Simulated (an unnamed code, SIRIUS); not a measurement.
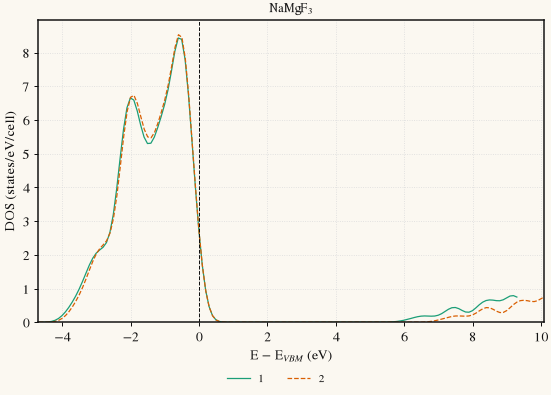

Total densities of states of cubic perovskite-type NaMgF₃, space group Pm-3m (No. 221), 5 atoms in the cell (cubic a = 3.951 Å), by two methods on the same cell. The DOS curves are built from the levels of the k mesh with Gaussians 0.55 eV wide, which also blur the band edges; ripples of that width can come from the mesh. Each is counted from its own valence-band top.

### Which curve is which? The methods: PBEsol (SIRIUS LAPW), r2SCAN (unnamed-code LAPW).

1 is PBEsol (SIRIUS LAPW); 2 is r2SCAN (unnamed-code LAPW). PBEsol (SIRIUS LAPW) gives a gap of 5.85 eV and r2SCAN (unnamed-code LAPW) gives a gap of 6.83 eV.

Settings. PBEsol (SIRIUS LAPW): all-electron FP-LAPW, no spin polarisation, no spin-orbit coupling, 7×7×7 k mesh, Fermi-Dirac smearing of 0.05 eV (SIRIUS 7.12.0). r2SCAN (unnamed-code LAPW): all-electron LAPW, no spin polarisation, no spin-orbit coupling, 7×7×7 k mesh, Fermi-Dirac smearing of 0.05 eV (unnamed code).

Gaps are the smallest over all k points computed. The two runs differ in program as well. LDA, GGA and most meta-GGA functionals understate gaps. NaMgF3 is cubic only at high temperature; at room temperature it is distorted.

Wall-clock times with 5 atoms in the input: r2SCAN band structure in the unnamed code, 15 s on 4 threads of Intel Xeon at 2.5 GHz (Skylake/Cascade Lake). The times give a sense of scale. The hosts were shared with other jobs. The unnamed code was a development build.
